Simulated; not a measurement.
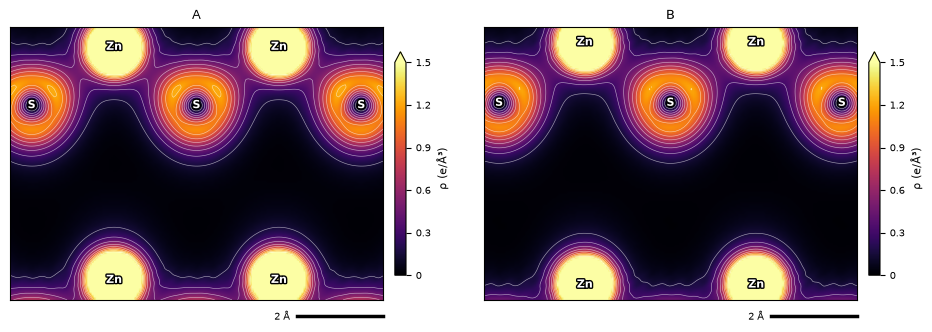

ZnS. The valence charge density (pseudo) of two cells that differ in size, on the (11̄0) plane of each (indices in the axes of the calculation cell), at one length scale and on one colour scale; one has 19.7 and the other 22.2 Å³ an atom.

Computed with DFT PBE, scalar-relativistic, plane waves, PAW.

In a PAW calculation such maps are meaningful between the atoms, not at the nuclei.

**Which is the denser cell? Describe the effect of the change.**

Panel A is the smaller cell, by 11 % in volume. From the larger cell to the smaller, the shortest Zn–S contact goes from 2.43 to 2.34 Å, and the density at its midpoint from 0.44 to 0.51 e/Å³; the pressure goes from −5 to 1.6 GPa; the Kohn–Sham gap goes from 1.6 eV to 2.1 eV.

Of two timed runs behind this (PBE single point; inputs of 2 atoms), the shorter took 3.8 s of wall time and the longer 3.9 s, on one thread of Arm Neoverse V1. The hosts were shared, so the times are rough. The program was a development build.
